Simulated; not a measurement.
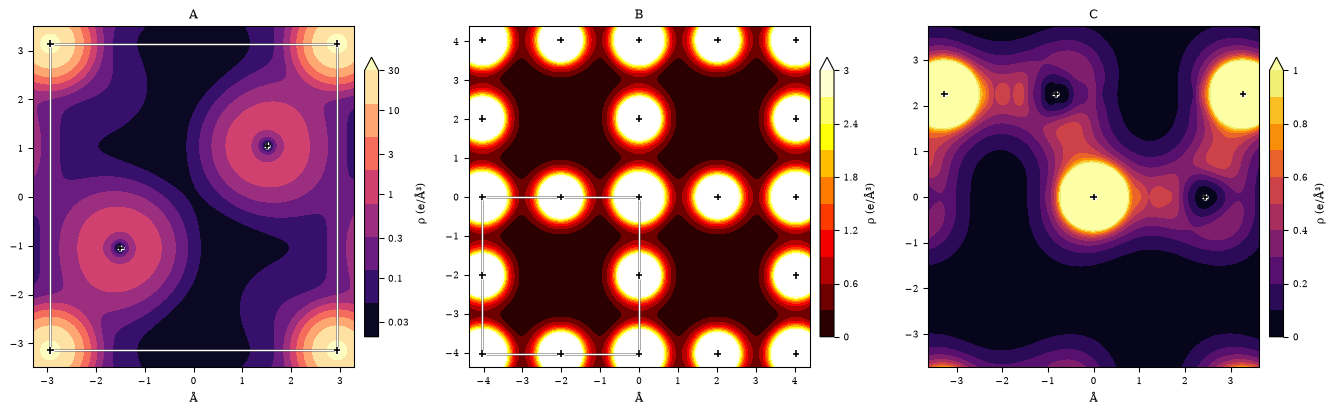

The valence charge density (pseudo) of 3 systems, each on a plane through atoms (crosses mark nuclei in the plane).

The calculation used an electronic-structure code, DFT, HSE06, plane waves, PAW.

System 1: HfS2, the (110) plane of the conventional cell. Space group P-3m1; started from the 1T (CdI2) bulk prototype, which need not be the ambient phase.

System 2: ScF3, the (001) plane of the conventional cell. Space group Pm-3m; started from the measured structure prototype, which need not be the ambient phase.

```cif
data_structure
_symmetry_space_group_name_H-M 'P 1'
_symmetry_Int_Tables_number 1
_cell_length_a 4.0340
_cell_length_b 4.0340
_cell_length_c 4.0340
_cell_angle_alpha 90.000
_cell_angle_beta 90.000
_cell_angle_gamma 90.000
_cell_volume 65.65
loop_
_atom_site_label
_atom_site_type_symbol
_atom_site_fract_x
_atom_site_fract_y
_atom_site_fract_z
_atom_site_occupancy
Sc1 Sc 0.00000 0.00000 0.00000 1
F1 F 0.50000 0.00000 0.00000 1
F2 F 0.00000 0.50000 0.00000 1
F3 F 0.00000 0.00000 0.50000 1
```

System 3: SiGe, the (110) plane of the conventional cell. Space group P6₃mc; started from the wurtzite prototype, which need not be the ambient phase; changed on purpose from its base cell (uniaxial z strain +1.5%).

### Match each panel to its system.

Panel A is system 1, HfS2: the plane holds Hf and S. Hf–S (2.54 Å): ρ is about 0.47 e/Å³ halfway. Panel B is system 2, ScF3: the plane holds Sc and F. Sc–F (2.02 Å): the density is about 0.53 e/Å³ at the midpoint. Panel C is system 3, SiGe: the plane holds Ge and Si. Si–Ge (2.40 Å): ρ at the midpoint is about 0.55 e/Å³.

Wall times: HSE06 relaxation (4 atoms), 35 s on 2 threads; HSE06 single point (2 runs, 3 to 4 atoms), 12 s to 2.1 min each on 2 to 4 threads. They ran on Arm Neoverse V2. Launch command of the longest: `dft run input.yaml --threads 2 --pin off --max-ram 2211MiB --backend cpu --events-out ev --progress --plain --runs-dir out`. Each time covers all that its run computed. The hosts were shared, so the times are rough. The program was a development build.
